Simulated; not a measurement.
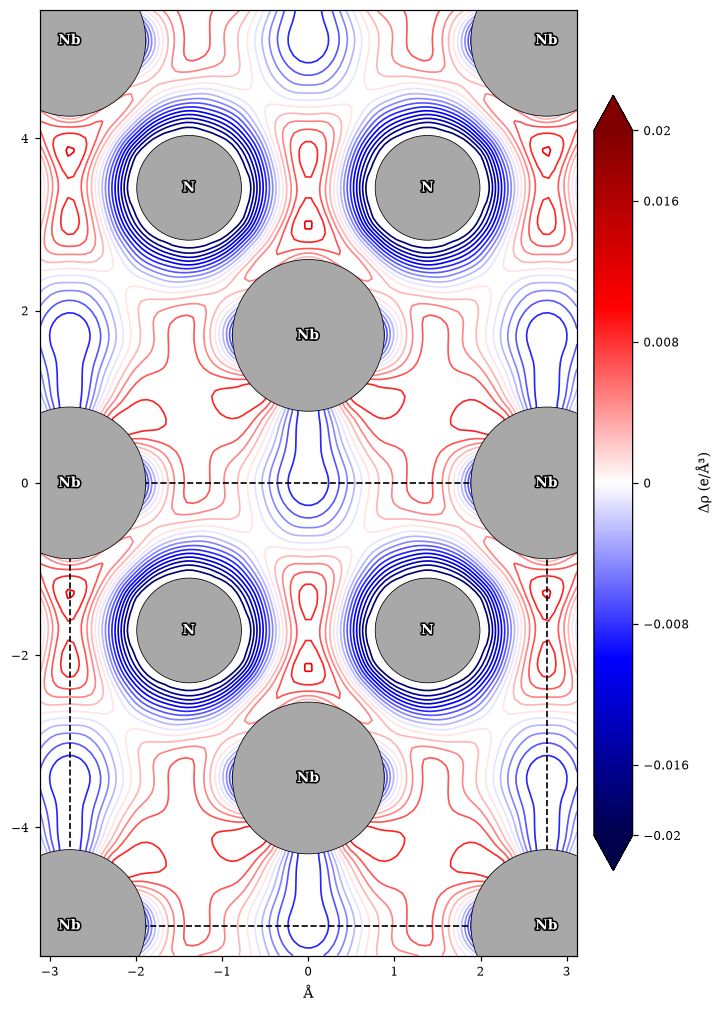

NbN. Difference of the valence pseudo-densities of two functionals at the same geometry, on the (110) plane of the calculation cell: PBE less r2SCAN.

Both computed with an electronic-structure code (plane waves, PAW), on the same k-point mesh. Grey discs cover the atomic cores.

```yaml
crystal:
  lattice:
    - [2.96700, 0.00000, 0.00000]
    - [-1.48350, 2.56950, 0.00000]
    - [0.00000, 0.00000, 5.53800]
  atoms:
    - { symbol: Nb, position: [0.33333, 0.66667, 0.25000] }
    - { symbol: Nb, position: [0.66667, 0.33333, 0.75000] }
    - { symbol: N, position: [0.00000, 0.00000, 0.00000] }
    - { symbol: N, position: [0.00000, 0.00000, 0.50000] }
```

**Where does the change of functional move the electrons?**

Against r2SCAN, PBE gives less density around N (−0.016 e/Å³ on average at 0.8 Å from the nucleus).

Run times: of two timed runs behind this (inputs of 4 atoms), the shorter took 17 s of wall time and the longer 39 s, on one thread of AMD EPYC 9R14 (Zen 4). The hosts were shared, and the program was a development build.
